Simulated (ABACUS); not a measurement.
## Run report: SrO, geometry relaxation (part 2 of 2)

The same run, continued: SrO (Fm-3m, 2 atoms in the cell); Kohn-Sham DFT of a periodic cell, LDA, PseudoDojo NC SR 0.4.1 LDA standard, no spin polarisation (ABACUS 3.10.1); cutoff 1142.88 eV, 7×7×7 k-mesh, fermi-dirac of 0.05 eV. The structure derives from an entry of the Crystallography Open Database.

Geometry of the input (Å; fractional positions):
```
0.0000  2.5663  2.5663
2.5663  0.0000  2.5663
2.5663  2.5663  0.0000
Sr 0.5000  0.5000  0.5000
O  0.0000  0.0000  0.0000
```

### What the program printed, continued
```
----------------------------------------------------------

 PW ALGORITHM --------------- ION=   1  ELEC=   5--------------------------------

 Density error is 0.000127360081048
                          Error Threshold = 5.91235851561e-05
----------------------------------------------------------
     Energy           Rydberg                 eV
----------------------------------------------------------
 E_KohnSham     -101.8102087271      -1385.1989532585
 E_Harris       -101.8506946609      -1385.7497926468
 E_Fermi        0.7074514061         9.6253701817
----------------------------------------------------------

 PW ALGORITHM --------------- ION=   1  ELEC=   6--------------------------------

 Density error is 2.31102921455e-06
                          Error Threshold = 7.9600050655e-07
----------------------------------------------------------
     Energy           Rydberg                 eV
----------------------------------------------------------
 E_KohnSham     -101.8102562744      -1385.1996001717
 E_Harris       -101.8079416767      -1385.1681084549
 E_Fermi        0.6768265782         9.2086980212
----------------------------------------------------------

 PW ALGORITHM --------------- ION=   1  ELEC=   7--------------------------------

 Density error is 4.33677677722e-07
                          Error Threshold = 1.44439325909e-08
----------------------------------------------------------
     Energy           Rydberg                 eV
----------------------------------------------------------
 E_KohnSham     -101.8102563387      -1385.1996010466
 E_Harris       -101.8085517350      -1385.1764087244
 E_Fermi        0.6767617475         9.2078159547
----------------------------------------------------------

 PW ALGORITHM --------------- ION=   1  ELEC=   8--------------------------------

 Density error is 1.13709171962e-08
                          Error Threshold = 2.71048548576e-09
----------------------------------------------------------
     Energy           Rydberg                 eV
----------------------------------------------------------
 E_KohnSham     -101.8102563971      -1385.1996018411
 E_Harris       -101.8099075067      -1385.1948549439
 E_Fermi        0.6767262471         9.2073329464
----------------------------------------------------------

 PW ALGORITHM --------------- ION=   1  ELEC=   9--------------------------------

 Density error is 1.70035853639e-09
                          Error Threshold = 7.10682324761e-11
----------------------------------------------------------
     Energy           Rydberg                 eV
----------------------------------------------------------
 E_KohnSham     -101.8102563972      -1385.1996018429
 E_KS(sigma->0) -101.8102563972      -1385.1996018429
 E_Harris       -101.8101051251      -1385.1975436810
 E_band         -4.3959656264        -59.8101807317
 E_one_elec     -15.4275115470       -209.9020629998
 E_Hartree      16.4370706856        223.6378197525
 E_xc           -25.0496343110       -340.8177594454
 E_Ewald        -77.7701812248       -1058.1175991503
 E_entropy(-TS) -0.0000000000        -0.0000000000
 E_descf        0.0000000000         0.0000000000
 E_exx          0.0000000000         0.0000000000
 E_Fermi        0.6767261877         9.2073321386
----------------------------------------------------------

 charge density convergence is achieved
 final etot is -1385.1996018 eV
 EFERMI = 9.2073321386 eV

 STATE ENERGY(eV) AND OCCUPATIONS    NSPIN == 1
[... levels at 5 further k points ...]

------------------------------------------------------------------------------------------
 TOTAL-FORCE (eV/Angstrom)
------------------------------------------------------------------------------------------
                       Sr1         0.0000000000         0.0000000000         0.0000000000
                        O1         0.0000000000         0.0000000000         0.0000000000
------------------------------------------------------------------------------------------

----------------------------------------------------------------
 TOTAL-STRESS (KBAR)
----------------------------------------------------------------
       -39.8722629625         0.0000000000         0.0000000000
         0.0000000000       -39.8722629625        -0.0000000000
         0.0000000000        -0.0000000000       -39.8722629625
----------------------------------------------------------------
 TOTAL-PRESSURE: -39.872263 KBAR

 Largest gradient in force is 0.000000 eV/A.
 Threshold is 0.010000 eV/A.

 Largest gradient in stress is 39.872263 kbar.
 Threshold is 1.000000 kbar.

 Relaxation is not converged yet!
DIRECT COORDINATES
    atom                   x                   y                   z     mag                  vx                  vy                  vz
taud_Sr1            0.5000000000        0.5000000000        0.5000000000  0.0000        0.0000000000        0.0000000000        0.0000000000
taud_O1            0.0000000000        0.0000000000        0.0000000000  0.0000        0.0000000000        0.0000000000        0.0000000000

                          Volume (Bohr^3) = 214.020891
                             Volume (A^3) = 31.714586

 Lattice vectors: (Cartesian coordinate: in unit of a_0)
            +0.000000           +2.512329           +2.512329
            +2.512329           +0.000000           +2.512329
            +2.512329           +2.512329           +0.000000
 Reciprocal vectors: (Cartesian coordinate: in unit of 2 pi/a_0)
            -0.199019           +0.199019           +0.199019
            +0.199019           -0.199019           +0.199019
            +0.199019           +0.199019           -0.199019

 -------------------------------------------
 STEP OF RELAXATION : 2
 -------------------------------------------

[... set-up of the moved cell ...]

 PW ALGORITHM --------------- ION=   2  ELEC=   1--------------------------------
 Notice: Threshold on eigenvalues was too large.
 hsover_error=0.160000 > DRHO=0.000097
 Origin diag ethr = 0.010000
 New diag ethr = 0.000001

 Density error is 0.000024812933
                          Error Threshold = 0.000000608427
----------------------------------------------------------
     Energy           Rydberg                 eV
----------------------------------------------------------
 E_KohnSham     -101.8111565120      -1385.2118485335
 E_Harris       -101.8219407562      -1385.3585757025
 E_Fermi        0.7635623266         10.3887984194
----------------------------------------------------------

[... 2 further cycles ...]
 PW ALGORITHM --------------- ION=   2  ELEC=   4--------------------------------

 Density error is 0.000000005890
                          Error Threshold = 0.000000006819
----------------------------------------------------------
     Energy           Rydberg                 eV
----------------------------------------------------------
 E_KohnSham     -101.8111635229      -1385.2119439210
 E_KS(sigma->0) -101.8111635229      -1385.2119439210
 E_Harris       -101.8112686914      -1385.2133748117
 E_band         -3.4240464916        -46.5865425028
 E_one_elec     -13.0047564852       -176.9387893009
 E_Hartree      15.7612852625        214.4432873732
 E_xc           -25.1268186872       -341.8679067583
 E_Ewald        -79.4408736130       -1080.8485352350
 E_entropy(-TS) -0.0000000000        -0.0000000000
 E_descf        0.0000000000         0.0000000000
 E_exx          0.0000000000         0.0000000000
 E_Fermi        0.7639084549         10.3935077374
----------------------------------------------------------

 charge density convergence is achieved
 final etot is -1385.21194392097 eV
 EFERMI = 10.39350773738 eV

 STATE ENERGY(eV) AND OCCUPATIONS    NSPIN == 1
[... levels at 5 further k points ...]

------------------------------------------------------------------------------------------
 TOTAL-FORCE (eV/Angstrom)
------------------------------------------------------------------------------------------
                       Sr1         0.0000000000         0.0000000000         0.0000000000
                        O1         0.0000000000         0.0000000000         0.0000000000
------------------------------------------------------------------------------------------

----------------------------------------------------------------
 TOTAL-STRESS (KBAR)
----------------------------------------------------------------
        24.2702337223        -0.0000000000         0.0000000000
        -0.0000000000        24.2702337223         0.0000000000
        -0.0000000000         0.0000000000        24.2702337223
----------------------------------------------------------------
 TOTAL-PRESSURE: 24.270234 KBAR

 Largest gradient in force is 0.000000 eV/A.
 Threshold is 0.010000 eV/A.

 Largest gradient in stress is 24.270234 kbar.
 Threshold is 1.000000 kbar.

 Relaxation is not converged yet!
DIRECT COORDINATES
    atom                   x                   y                   z     mag                  vx                  vy                  vz
taud_Sr1            0.5000000000        0.5000000000        0.5000000000  0.0000        0.0000000000        0.0000000000        0.0000000000
taud_O1            0.0000000000        0.0000000000        0.0000000000  0.0000        0.0000000000        0.0000000000        0.0000000000

                          Volume (Bohr^3) = 218.854467
                             Volume (A^3) = 32.430847

 Lattice vectors: (Cartesian coordinate: in unit of a_0)
            +0.000000           +2.531102           +2.531102
            +2.531102           +0.000000           +2.531102
            +2.531102           +2.531102           +0.000000
 Reciprocal vectors: (Cartesian coordinate: in unit of 2 pi/a_0)
            -0.197542           +0.197542           +0.197542
            +0.197542           -0.197542           +0.197542
            +0.197542           +0.197542           -0.197542

 -------------------------------------------
 STEP OF RELAXATION : 3
 -------------------------------------------

[... set-up of the moved cell ...]

 PW ALGORITHM --------------- ION=   3  ELEC=   1--------------------------------
 Notice: Threshold on eigenvalues was too large.
 hsover_error=0.160000 > DRHO=0.000039
 Origin diag ethr = 0.010000
 New diag ethr = 0.000000

 Density error is 0.000042734140
                          Error Threshold = 0.000000244346
----------------------------------------------------------
     Energy           Rydberg                 eV
----------------------------------------------------------
 E_KohnSham     -101.8115427263      -1385.2171032484
 E_Harris       -101.7979259918      -1385.0318380704
 E_Fermi        0.7333481589         9.9777135794
----------------------------------------------------------

[... 3 further cycles ...]
 PW ALGORITHM --------------- ION=   3  ELEC=   5--------------------------------

 Density error is 0.000000001965
                          Error Threshold = 0.000000000068
----------------------------------------------------------
     Energy           Rydberg                 eV
----------------------------------------------------------
 E_KohnSham     -101.8115544659      -1385.2172629737
 E_KS(sigma->0) -101.8115544659      -1385.2172629737
 E_Harris       -101.8117422371      -1385.2198177314
 E_band         -3.7703017667        -51.2975872070
 E_one_elec     -13.8572900984       -188.5381041769
 E_Hartree      15.9964988469        217.6435323688
 E_xc           -25.0990871479       -341.4905998096
 E_Ewald        -78.8516760666       -1072.8320913561
 E_entropy(-TS) -0.0000000000        -0.0000000000
 E_descf        0.0000000000         0.0000000000
 E_exx          0.0000000000         0.0000000000
 E_Fermi        0.7328742834         9.9712661718
----------------------------------------------------------

 charge density convergence is achieved
 final etot is -1385.21726297375 eV
 EFERMI = 9.97126617183 eV

 STATE ENERGY(eV) AND OCCUPATIONS    NSPIN == 1
 1/5 kpoint (Cartesian) = 0.00000 0.00000 0.00000 (2975 pws)
       1     -23.792799       0.005831
       2      -6.613274       0.005831
       3      -5.390190       0.005831
       4      -5.390190       0.005831
       5      -5.390190       0.005831
       6       8.145838       0.005831
       7       8.145838       0.005831
       8       8.145838       0.005831
       9      12.307973       0.000000
      10      14.420197       0.000000
      11      14.420197       0.000000
      12      14.420197       0.000000

 2/5 kpoint (Cartesian) = 0.02822 0.02822 0.02822 (2963 pws)
       1     -23.760321       0.046647
       2      -7.116540       0.046647
       3      -5.408383       0.046647
       4      -5.408383       0.046647
       5      -4.963158       0.046647
       6       7.548229       0.046647
       7       7.874822       0.046647
       8       7.874822       0.046647
       9      13.223295       0.000000
      10      14.212751       0.000000
      11      14.840631       0.000000
      12      14.840631       0.000000

 3/5 kpoint (Cartesian) = 0.05644 0.05644 0.05644 (2938 pws)
       1     -23.686152       0.046647
       2      -7.833528       0.046647
       3      -5.448491       0.046647
       4      -5.448491       0.046647
       5      -4.418396       0.046647
       6       6.560800       0.046647
       7       7.344461       0.046647
       8       7.344461       0.046647
       9      14.262741       0.000000
      10      15.061032       0.000000
      11      15.948980       0.000000
      12      15.948980       0.000000

 4/5 kpoint (Cartesian) = 0.08466 0.08466 0.08466 (2965 pws)
       1     -23.625432       0.046647
       2      -8.273604       0.046647
       3      -5.479903       0.046647
       4      -5.479903       0.046647
       5      -4.116725       0.046647
       6       5.926960       0.046647
       7       6.975511       0.046647
       8       6.975511       0.046647
       9      14.730489       0.000000
      10      16.526767       0.000000
      11      17.094175       0.000000
      12      17.094175       0.000000

 5/5 kpoint (Cartesian) = 0.00000 0.00000 0.05644 (2950 pws)
       1     -23.749761       0.034985
       2      -7.142207       0.034985
       3      -5.476129       0.034985
       4      -5.476129       0.034985
       5      -4.885380       0.034985
       6       7.178971       0.034985
       7       8.064728       0.034985
       8       8.064728       0.034985
       9      13.263442       0.000000
      10      13.491784       0.000000
      11      15.321598       0.000000
      12      15.321598       0.000000

------------------------------------------------------------------------------------------
 TOTAL-FORCE (eV/Angstrom)
------------------------------------------------------------------------------------------
                       Sr1         0.0000000000         0.0000000000         0.0000000000
                        O1         0.0000000000         0.0000000000         0.0000000000
------------------------------------------------------------------------------------------

----------------------------------------------------------------
 TOTAL-STRESS (KBAR)
----------------------------------------------------------------
        -0.3341734833        -0.0000000000         0.0000000000
        -0.0000000000        -0.3341734833         0.0000000000
        -0.0000000000         0.0000000000        -0.3341734833
----------------------------------------------------------------
 TOTAL-PRESSURE: -0.334173 KBAR

 Largest gradient in force is 0.000000 eV/A.
 Threshold is 0.010000 eV/A.

 Largest gradient in stress is 0.334173 kbar.
 Threshold is 1.000000 kbar.

 Relaxation is converged!

 --------------------------------------------
 !FINAL_ETOT_IS -1385.2172629737453917 eV
 --------------------------------------------
```

### Trajectory as extended XYZ (Å, eV, eV/Å), 3 frames, from step=0 to step=2
```
2
Lattice="0.0000 2.5663 2.5663 2.5663 0.0000 2.5663 2.5663 2.5663 0.0000" Properties=species:S:1:pos:R:3:forces:R:3 step=0 energy=-1385.19960 pressure_GPa=-3.99
Sr    2.5663    2.5663    2.5663    0.0000   0.0000   0.0000
O     0.0000    0.0000    0.0000    0.0000   0.0000   0.0000
2
Lattice="0.0000 2.5123 2.5123 2.5123 0.0000 2.5123 2.5123 2.5123 0.0000" Properties=species:S:1:pos:R:3:forces:R:3 step=1 energy=-1385.21194 pressure_GPa=2.43
Sr    2.5123    2.5123    2.5123    0.0000   0.0000   0.0000
O     0.0000    0.0000    0.0000    0.0000   0.0000   0.0000
2
Lattice="0.0000 2.5311 2.5311 2.5311 0.0000 2.5311 2.5311 2.5311 0.0000" Properties=species:S:1:pos:R:3:forces:R:3 step=2 energy=-1385.21726 pressure_GPa=-0.03
Sr    2.5311    2.5311    2.5311    0.0000   0.0000   0.0000
O     0.0000    0.0000    0.0000    0.0000   0.0000   0.0000
```

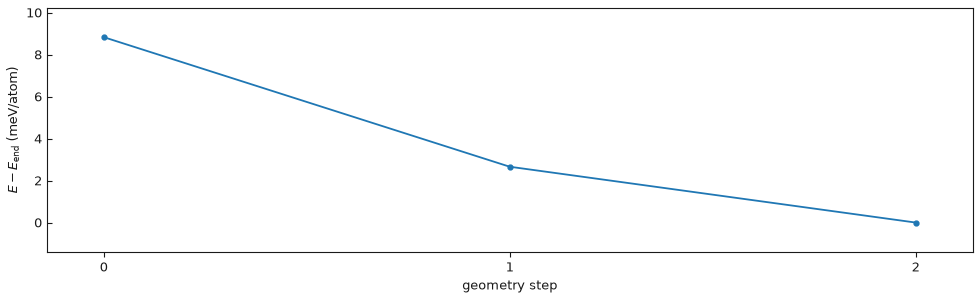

Fig. 1: Progress of the relaxation, step by step (steps are counted from 0).

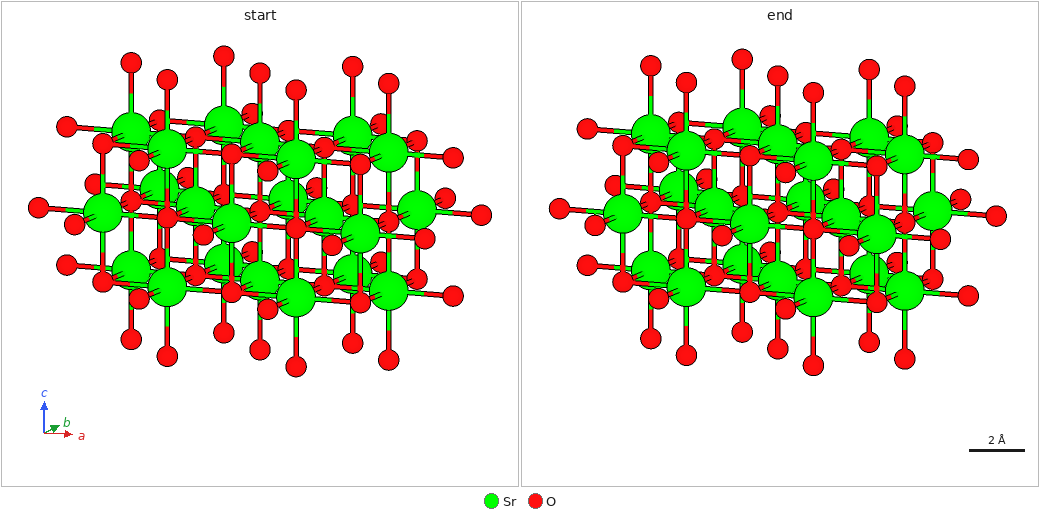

Fig. 2: Before (left) and after (right) the relaxation, at one scale (ball-and-stick view of the cell 4 times as large as that of the calculation, set on its symmetry axes, repeated 2 × 1 × 1, with bonded neighbours outside it, seen slightly off an axis). No atom moves by more than 0.005 Å relative to the cell. Cell: a = b = c 5.133 → 5.062 Å (−1.4 %). Volume −4.1 %. Among the contacts that change: Sr1–O2 2.566 → 2.531 Å. The space group stays Fm-3m (No. 225). After 2 geometry steps the energy has fallen by 8.8 meV per atom. All forces vanish by symmetry, so only the cell relaxes. Pressure: −3.99 GPa at the start and −0.03 GPa at the end. (Atoms are counted from 1 in the order of the input.)
